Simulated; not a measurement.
# Run report: Sb, geometry relaxation

- system: Sb (Im-3m, 1 atom in the cell)
- method: DFT PBEsol, scalar-relativistic, plane waves, PAW, no spin polarisation

The structure was made by swapping elements on the sites of another compound; it need not be a known phase. It belongs to a series of runs on one base structure; here: W -> Sb on all its sites, cell and atoms relaxed.

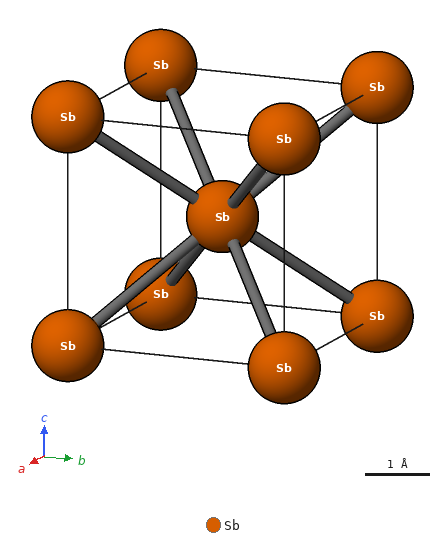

Figure 1. The starting structure (ball-and-stick view of the cell 2 times as large as that of the calculation, set on its symmetry axes, seen slightly off an axis). Near neighbours in the crystal (not all of them lie inside the picture): Sb has 8 Sb at 3.23 Å.

**Input**
```yaml
crystal:
  lattice:
    - [-1.8674925577, 1.8674925577, 1.8674925577]
    - [1.8674925577, -1.8674925577, 1.8674925577]
    - [1.8674925577, 1.8674925577, -1.8674925577]
  atoms:
    - { symbol: Sb, position: [0.0, 0.0, 0.0] }
basis:
  ecutwfc: 420
kpoints:
  mp_grid: { grid: [16, 16, 16] }
hamiltonian:
  xc: pbesol
scf:
  occupations: { method: gaussian, width: 0.1 }
output:
  forces: true
  stress: true
  eigenvalues: true
relax:
  adjacent_minimum: "off"
  f_tol: 0.01
  max_steps: 60
  cell: { stress_tol: 0.1 }
```

Hardware: 1 thread of Intel Xeon (Sapphire Rapids), 192 GiB of memory available, shared host.

Command:
```bash
dft run input.yaml --threads 1 --pin off --max-ram 2560MiB --backend cpu --events-out ev --progress --plain --runs-dir out
```

**Output**
```
Engine: dft, x86_64-unknown-linux-gnu
Pseudopotentials: kind: paw
Pseudopotential: Sb, paw, valence charge 15, recommended cutoff 420 eV (normal), Sb.paw
Functional definition: PBEsol
  exchange = pbesol_x
  correlation = pbesol_c
Crystal: 1 atoms, lattice volume = 26.052 Å³
Basis set: ecut = 420 eV, 531 PW (Γ), exchange–correlation on 48×48×48 points (8 copies of the dense FFT grid, shifted against one another)
Bands: 12, of which v1, the nominal top of the filled ones, is band 8 counted from 1 (7 counted from 0)
Symmetry: 48 space group operations
Space group: Im-3m (ITA 229), of the structure as read, at distance tolerance 3.0e-5 Å
k-points: 145 of 4096
Non-local potential: Sb, projectors of the file, l = 0: 2, l = 1: 2, l = 2: 2, l = 3: 2
PAW form: soft (Blöchl's): semilocal exchange-correlation on the pseudo side does not see the compensation charge
PAW frozen core: Sb, regenerated for the run's functional, and the local potential with it (the file was generated under x = pbe(κ = 0.804, μ = 0.2195149727645171), c = pbe(β = 0.06672455060314922))
PAW one-centre angular grid: Sb, 590 points (default); XC on 64 Gauss nodes
Initial density: superposition of atomic densities (neutral atoms: chi_scale 0, normalization atom), corrected by the library's trained network
Initial wavefunctions: pseudopotential atomic-orbital guess
Functional: x = pbesol(κ = 0.804, μ = 0.12345679012345678), c = pbesol(β = 0.046)
SCF iter   1: F=—  HF=-6407.908493 eV  |F-HF|=—  |Δ(HF+E_count)|=         —  Δρ=2.45e-3  dr2=7.04e-4  ethr=1.77e-3  ⟨swp⟩=5.1  Hψ=10150  notcnv=0
preconditioner: auto → Kerker (q_TF=auto, 2.488 Å⁻¹)  [metal: Δε(μ)=0.085 eV  Ē_g=12.697 eV  σ=0.100 eV  W_gap=0.42  n_scr=12 (ndim 8)  ℏωp=16.3 eV  f_vac=0.000  D(μ)=0.70/eV (n_scr^D=0)]
SCF iter   2: F=—  HF=-6407.907568 eV  |F-HF|=—  |Δ(HF+E_count)|=   9.24e-4  Δρ=1.49e-3  dr2=3.13e-4  ethr=4.69e-6  ⟨swp⟩=2.2  Hψ=3374  notcnv=0
SCF iter   3: F=—  HF=-6407.907498 eV  |F-HF|=—  |Δ(HF+E_count)|=   7.06e-5  Δρ=5.08e-4  dr2=3.40e-5  ethr=2.08e-6  ⟨swp⟩=2.0  Hψ=2763  notcnv=0
SCF iter   4: F=—  HF=-6407.907458 eV  |F-HF|=—  |Δ(HF+E_count)|=   3.99e-5  Δρ=6.90e-5  dr2=1.27e-6  ethr=2.27e-7  ⟨swp⟩=2.0  Hψ=2763  notcnv=0
SCF iter   5: F=—  HF=-6407.907458 eV  |F-HF|=—  |Δ(HF+E_count)|=   4.17e-7  Δρ=5.28e-5  dr2=8.36e-7  ethr=8.46e-9  ⟨swp⟩=2.7  Hψ=3047  notcnv=0
SCF iter   6: F=—  HF=-6407.907458 eV  |F-HF|=—  |Δ(HF+E_count)|=   2.91e-7  Δρ=2.49e-5  dr2=1.57e-7  ethr=5.57e-9  ⟨swp⟩=2.0  Hψ=2565  notcnv=0
SCF iter   7: F=-6407.907458 eV  HF=-6407.907458 eV  |F-HF|=1.54e-8  |Δ(HF+E_count)|=   9.91e-8  Δρ=6.92e-6  dr2=1.18e-8  ethr=6.67e-10  ⟨swp⟩=5.9  Hψ=6619  notcnv=0
SCF 1 converged in 7 iterations: F = -6407.907458 eV  dr2 = 1.18e-8
  greatest PAW one-centre occupation: 0.996 electrons in one spin orbital (limit 2), on the Sb atom at site 0 (counted from 0), in its partial waves of l = 2
relax step   1: F+E_penalty+E_count = -6407.90745767 eV  Δ(F+E_penalty+E_count) = +0.000e0 eV  max|allowed force component| = 0.000e0 eV/Å  Δτ_max = 0.0000 Å  P = -0.306 GPa  Ω = 26.052 Å³  (7 SCF iters, dr2 threshold 1.00e-7 eV, accepted)
Crystal: 1 atoms, lattice volume = 25.882 Å³
Initial density: handed on by an earlier stage of this run
Initial wavefunctions: those handed on with the density
iter 1 solved again at ethr=1.31e-8 eV; its pass at ethr=3.10e-3 eV (dr2=1.96e-6 eV) is discarded
SCF iter   1: F=—  HF=-6407.907596 eV  |F-HF|=—  |Δ(HF+E_count)|=         —  Δρ=8.18e-5  dr2=1.09e-6  ethr=1.31e-8  ⟨swp⟩=3.0  Hψ=14938  notcnv=0
preconditioner: auto → Kerker (q_TF=auto, 2.491 Å⁻¹)  [metal: Δε(μ)=0.090 eV  Ē_g=12.741 eV  σ=0.100 eV  W_gap=0.42  n_scr=12 (ndim 8)  ℏωp=16.3 eV  f_vac=0.000  D(μ)=0.68/eV (n_scr^D=0)]
SCF iter   2: F=—  HF=-6407.907596 eV  |F-HF|=—  |Δ(HF+E_count)|=   1.38e-7  Δρ=5.35e-5  dr2=4.73e-7  ethr=7.24e-9  ⟨swp⟩=1.0  Hψ=1740  notcnv=0
SCF iter   3: F=-6407.907596 eV  HF=-6407.907596 eV  |F-HF|=2.88e-9  |Δ(HF+E_count)|=   2.12e-7  Δρ=7.64e-6  dr2=1.35e-8  ethr=6.67e-10  ⟨swp⟩=4.6  Hψ=7951  notcnv=0
SCF 2 converged in 3 iterations: F = -6407.907596 eV  dr2 = 1.35e-8
relax step   2: F+E_penalty+E_count = -6407.90759587 eV  Δ(F+E_penalty+E_count) = -1.382e-4 eV  max|allowed force component| = 0.000e0 eV/Å  Δτ_max = 0.0000 Å  P = +0.130 GPa  Ω = 25.882 Å³  energy of the carried Pulay correction = +4.338e-5 eV  (3 SCF iters, dr2 threshold 1.00e-7 eV, accepted)
Crystal: 1 atoms, lattice volume = 25.932 Å³
iter 1 solved again at ethr=9.73e-10 eV; its pass at ethr=3.10e-3 eV (dr2=1.46e-7 eV) is discarded
SCF iter   1: F=—  HF=-6407.907604 eV  |F-HF|=—  |Δ(HF+E_count)|=         —  Δρ=1.97e-5  dr2=4.91e-8  ethr=9.73e-10  ⟨swp⟩=3.2  Hψ=15121  notcnv=0
preconditioner: auto → Kerker (q_TF=auto, 2.490 Å⁻¹)  [metal: Δε(μ)=0.088 eV  Ē_g=12.728 eV  σ=0.100 eV  W_gap=0.42  n_scr=12 (ndim 8)  ℏωp=16.3 eV  f_vac=0.000  D(μ)=0.69/eV (n_scr^D=0)]
SCF iter   2: F=-6407.907603 eV  HF=-6407.907603 eV  |F-HF|=2.05e-8  |Δ(HF+E_count)|=   5.67e-7  Δρ=1.24e-5  dr2=2.02e-8  ethr=2.83e-10  ⟨swp⟩=4.0  Hψ=7731  notcnv=0
SCF 3 converged in 2 iterations: F = -6407.907603 eV  dr2 = 2.02e-8
relax step   3: F+E_penalty+E_count = -6407.90760325 eV  Δ(F+E_penalty+E_count) = -7.378e-6 eV  max|allowed force component| = 0.000e0 eV/Å  Δτ_max = 0.0000 Å  P = -0.002 GPa  Ω = 25.932 Å³  energy of the carried Pulay correction = +3.046e-5 eV  (2 SCF iters, dr2 threshold 4.24e-8 eV, accepted)
Initial wavefunctions: pseudopotential atomic-orbital guess (no wavefunctions were taken with the density)
iter 1 solved again at ethr=2.10e-7 eV; its pass at ethr=3.10e-3 eV (dr2=3.15e-5 eV) is discarded
SCF iter   1: F=—  HF=-6407.907568 eV  |F-HF|=—  |Δ(HF+E_count)|=         —  Δρ=1.17e-5  dr2=1.79e-8  ethr=2.10e-7  ⟨swp⟩=2.8  Hψ=14433  notcnv=0
eigensolver tolerance schedule: the retry pair's looser diagonalisation over-reported the residual by 1755.21 of it (diagonalisation noise at 0.14 of the residual, at the tolerance the schedule requests for it); recorded, not acted on — ethr = c·dr2/N_el stays at c = 1.0e-1
SCF iter   2: F=—  HF=-6407.907569 eV  |F-HF|=—  |Δ(HF+E_count)|=   2.99e-7  Δρ=7.46e-6  dr2=8.42e-9  ethr=1.20e-10  ⟨swp⟩=2.1  Hψ=2827  notcnv=0
SCF iter   3: F=—  HF=-6407.907569 eV  |F-HF|=—  |Δ(HF+E_count)|=   6.98e-9  Δρ=1.33e-6  dr2=3.65e-10  ethr=5.61e-11  ⟨swp⟩=2.6  Hψ=2856  notcnv=0
SCF iter   4: F=—  HF=-6407.907569 eV  |F-HF|=—  |Δ(HF+E_count)|=  1.21e-10  Δρ=5.66e-7  dr2=7.91e-11  ethr=2.43e-12  ⟨swp⟩=2.7  Hψ=3057  notcnv=0
SCF iter   5: F=-6407.907569 eV  HF=-6407.907569 eV  |F-HF|=4.55e-12  |Δ(HF+E_count)|=  1.91e-11  Δρ=1.29e-7  dr2=2.50e-12  ethr=1.00e-12  ⟨swp⟩=5.4  Hψ=6281  notcnv=0
SCF 4 converged in 5 iterations: F = -6407.907569 eV  dr2 = 2.50e-12
relax step   4: F+E_penalty+E_count = -6407.90756870 eV  Δ(F+E_penalty+E_count) = +3.455e-5 eV  max|allowed force component| = 0.000e0 eV/Å  Δτ_max = 0.0000 Å  P = -0.000 GPa  Ω = 25.932 Å³  stress off target by 3.86e-4 GPa  SCF on the basis re-selected at this cell (its energy is not comparable with the rows above)  (5 SCF iters)
```

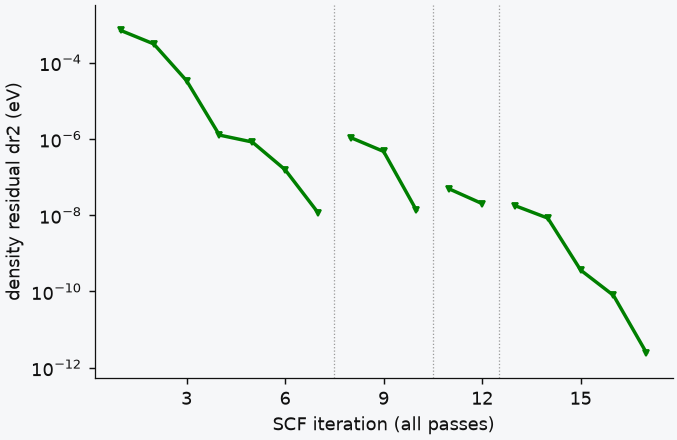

Figure 2. Convergence of the self-consistent field: density residual dr2 against the SCF iteration. The dotted lines part the SCF passes of the relaxation: geometry steps, rejected trials and re-solves on a re-selected basis. The passes take 7, 3, 2 and 5 iterations.

```
basis re-selected at this cell: Δ(F+E_penalty+E_count) = +3.455e-5 eV, ΔP = +0.001 GPa vs the last step (what re-selecting the basis moved, of the pressure what is left beyond the Pulay correction that the steps carried, after the strain that the cell walked since its last selection, with what the two solves' SCF thresholds leave and, on support functions, any second-order correction that the steps lacked; it is no measure of the basis error at this ecutwfc). This SCF's stress stands 3.86e-4 GPa from its target on what of the cell is left free (relax.cell.stress_tol is 1.00e-1 GPa) and its largest allowed force component is 0.00e0 eV/Å (relax.f_tol is 1.00e-2 eV/Å): within both
SCF converged after 5 iterations
Free energy (F): -6407.907569 eV
Harris-Foulkes:  -6407.907569 eV  (|F-HF|=4.55e-12)
Internal energy: -6407.904128 eV  (E = F + TS)
E sigma→0 (E₀):  -6407.905848 eV
Entropy (-TS):   -0.003441 eV (-3.441 meV/atom)
Fermi energy:    12.008407 eV
--- Per-component energies (eV) ---
  E_band       = -137.182507
  E_kinetic    = 207.576210
  E_local      = -1404.946995  (includes V_loc(G=0)·N_el)
  E_nonlocal   = 363.587134
  E_hartree    = 643.270574
  E_xc         = -137.920986
  E_vxc        = -97.159257  (∫ρ·V_xc dr)
  E_paw        = -4498.952161  (= ΣΔE_a)
  E_vpaw       = -492.780730  (= ΣTr[D̂ρ^β])
  E_aug_tail   = -0.000002  (compensation charges beyond the density's cutoff)
  E_ewald      = -1580.849758
  E_core_change = 0.331857  (= ΣΔE_core)
  E_smearing   = -0.003441  (= −TS)
  E_closure    = 0.000000  (closes the sum)
  Σ components = -6407.907569   (vs F -6407.907569, Δ=0.00e0)
--- Forces (eV/Å), atoms counted from 1 ---
  atom   1  Sb     0.00000000    -0.00000000     0.00000000
  max |Σ_I F_I| component: 7.89e-31 eV/Å
--- Stress (GPa, compression-positive) ---
       -0.000386       0.000000       0.000000
        0.000000      -0.000386      -0.000000
        0.000000      -0.000000      -0.000386
  P = ⅓ Tr σ = -0.0004 GPa (-0.004 kbar)
--- Band table (eV; the first three rows and the last of 145) ---
  k-point 0: bands = ["-17.1203", "-17.1203", "-17.1203", "-17.0392", "-17.0392", "-1.0925", "17.8387", "17.8387", "17.8387", "23.5274", "23.5274", "23.5274"]
  k-point 1: bands = ["-17.1212", "-17.1185", "-17.1153", "-17.0403", "-17.0394", "-1.0076", "17.1507", "17.5452", "17.7610", "22.4634", "22.6064", "23.5284"]
  k-point 2: bands = ["-17.1238", "-17.1137", "-17.1009", "-17.0432", "-17.0400", "-0.7533", "15.5568", "16.8599", "17.5360", "21.3918", "21.7081", "23.2582"]
  k-point 144: bands = ["-17.1234", "-17.1234", "-16.9981", "-16.9981", "-16.9981", "6.6148", "9.9872", "9.9872", "9.9872", "14.9642", "14.9642", "29.4206"]
--- Relaxed structure (3 steps of the walk, 3 accepted, 1 SCFs on fresh bases) ---
  F+E_penalty+E_count = -6407.90756870 eV   max|allowed force component| = 0.000e0 eV/Å   (the final SCF, on the basis selected at the relaxed cell)
  cell:  # Å, volume = 25.9323 Å³
    - [-1.8646341979771102, 1.8646341979771102, 1.8646341979771102]
    - [1.8646341979771102, -1.8646341979771102, 1.8646341979771102]
    - [1.8646341979771102, 1.8646341979771102, -1.8646341979771102]
  atoms:
    - { symbol: Sb, position: [0.0, 0.0, 0.0] }
```

**Trajectory as extended XYZ (Å, eV, eV/Å), 4 frames, from step=1 to step=4**
```
1
Lattice="-1.8675 1.8675 1.8675 1.8675 -1.8675 1.8675 1.8675 1.8675 -1.8675" Properties=species:S:1:pos:R:3:forces:R:3 step=1 energy=-6407.90746 pressure_GPa=-0.31
Sb    0.0000    0.0000    0.0000    0.0000   0.0000   0.0000
1
Lattice="-1.8634 1.8634 1.8634 1.8634 -1.8634 1.8634 1.8634 1.8634 -1.8634" Properties=species:S:1:pos:R:3:forces:R:3 step=2 energy=-6407.90760 pressure_GPa=0.13
Sb    0.0000    0.0000    0.0000    0.0000   0.0000   0.0000
1
Lattice="-1.8646 1.8646 1.8646 1.8646 -1.8646 1.8646 1.8646 1.8646 -1.8646" Properties=species:S:1:pos:R:3:forces:R:3 step=3 energy=-6407.90760 pressure_GPa=-0.00
Sb    0.0000    0.0000    0.0000    0.0000   0.0000   0.0000
1
Lattice="-1.8646 1.8646 1.8646 1.8646 -1.8646 1.8646 1.8646 1.8646 -1.8646" Properties=species:S:1:pos:R:3:forces:R:3 step=4 energy=-6407.90757 pressure_GPa=-0.00
Sb    0.0000    0.0000    0.0000    0.0000   0.0000   0.0000
```

**Key numbers**

- outcome: converged
- space group (tolerance 0.01 Å): Im-3m (229)
- electrons treated: 15
- free energy: −6407.9076 eV
- Fermi energy: 12.008 eV
- gap on the k-point mesh: none (metallic)
- pressure: 0.00 GPa
- final volume: 25.93 Å³
- largest force (length of the vector) at the end: under 0.001 eV/Å
- final cell: a = 3.230 Å, b = 3.230 Å, c = 3.230 Å, α = 109.47°, β = 109.47°, γ = 109.47°
- wall time: 11 s
- peak memory: 0.4 GiB
